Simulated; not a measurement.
A periodic structure is given below.

```yaml
crystal:
  lattice:
    - [4.95970, 0.00000, 0.00000]
    - [0.00000, 4.95970, 0.00000]
    - [0.00000, 0.00000, 4.95970]
  atoms:
    - { symbol: Ag, position: [0.00000, 0.00000, 0.00000] }
    - { symbol: F, position: [0.50000, 0.00000, 0.00000] }
    - { symbol: Ag, position: [0.00000, 0.50000, 0.50000] }
    - { symbol: F, position: [0.50000, 0.50000, 0.50000] }
    - { symbol: Ag, position: [0.50000, 0.00000, 0.50000] }
    - { symbol: F, position: [0.00000, 0.00000, 0.50000] }
    - { symbol: Ag, position: [0.50000, 0.50000, 0.00000] }
    - { symbol: F, position: [0.00000, 0.50000, 0.00000] }
```

Q: What would you see if this were drawn?

A: The material is AgF. Its lattice is face-centred cubic, its space group Fm-3m (No. 225). The structure is of the kind named rock salt (NaCl type). The cell comprises 4 formula units: 4 Ag, 4 F. The coordination shell of Ag holds six F in an octahedral arrangement at 2.48 Å. Each F atom is coordinated by six Ag in an octahedral arrangement at 2.48 Å. The bonds build a three-dimensional framework.

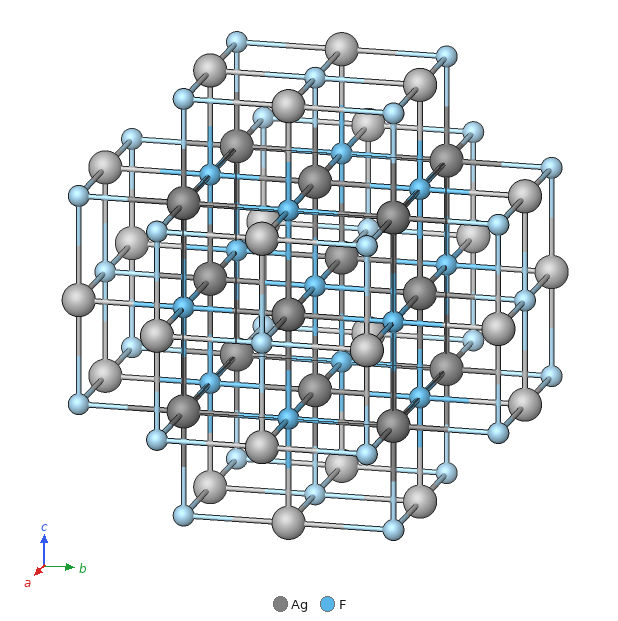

Structure drawing (ball-and-stick), viewed slightly off an axis. The conventional unit cell is outlined; an atom on or near a face, edge or corner is repeated at each equivalent position. The bonded neighbours beyond the faces are included, in fainter colours. Colours: silver grey, fluorine blue.

Its origin is a structure as deposited in the Crystallography Open Database. Earlier steps of the study may have refined or changed the cell and positions. The program was used for an electronic-structure calculation on it.

Cost: the PBE+D3(BJ) single point behind this (2 atoms in its input) took 14 s of wall time on one thread of Arm Neoverse V2. Launch command: `dft run input.yaml --threads 1 --pin off --max-ram 2560MiB --backend cpu --events-out ev --progress --plain --runs-dir out`. The host was shared, and the program was a development build.
